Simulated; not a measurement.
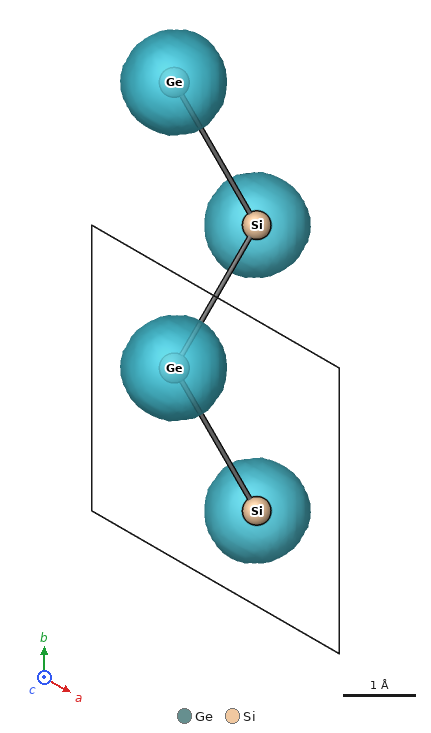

*SiGe. Isosurface of the valence pseudo-density at 1 e/Å³ (cyan), seen along the c axis. Sticks mark near contacts.*

Space group P6₃mc; a cell that goes back to a database of computed crystals (as listed there, or changed since), not necessarily the ambient phase; computed pressure about −4 GPa in this cell.

Computed with an electronic-structure code, Kohn-Sham DFT of a periodic cell, r2SCAN, built-in PAW.

The density is the valence pseudo-density of a PAW calculation; it isn't the true density close to the nuclei.

```
Ge Si
1.0
     3.98103    0.00000    0.00000
    -1.99051    3.44767    0.00000
     0.00000    0.00000    6.57730
Ge Si
2 2
Direct
  0.33333 0.66667 0.00039
  0.66667 0.33333 0.50039
  0.33333 0.66667 0.37461
  0.66667 0.33333 0.87461
```

> What does this surface tell about the bonding?

At this value the density breaks into separate islands; it holds about 55 % of the electrons treated as valence (semicore included). It bridges none of the near contacts. It is pinched off along the sampled Si–Ge (2.44 Å) contacts. On the grid the lowest density along these lines, outside the cores, is 0.51 e/Å³ (Si–Ge, 2.44 Å).

> Does the calculation make it a metal, or give it a gap?

It is gapped, with a Kohn–Sham gap of 0.61 eV on the k-point mesh (the band edges may lie off the mesh, which would make the gap smaller).

Timing: a run of the r2SCAN single point behind this (4 atoms in its input) took 15 s (wall time) on 2 threads of Arm Neoverse N1, with a peak memory of 0.49 GiB. Launch command: `dft run input.yaml --threads 2 --pin off --max-ram 5632MiB --backend cpu --events-out ev --progress --plain --runs-dir out`. The host was shared, and the program was a development build.
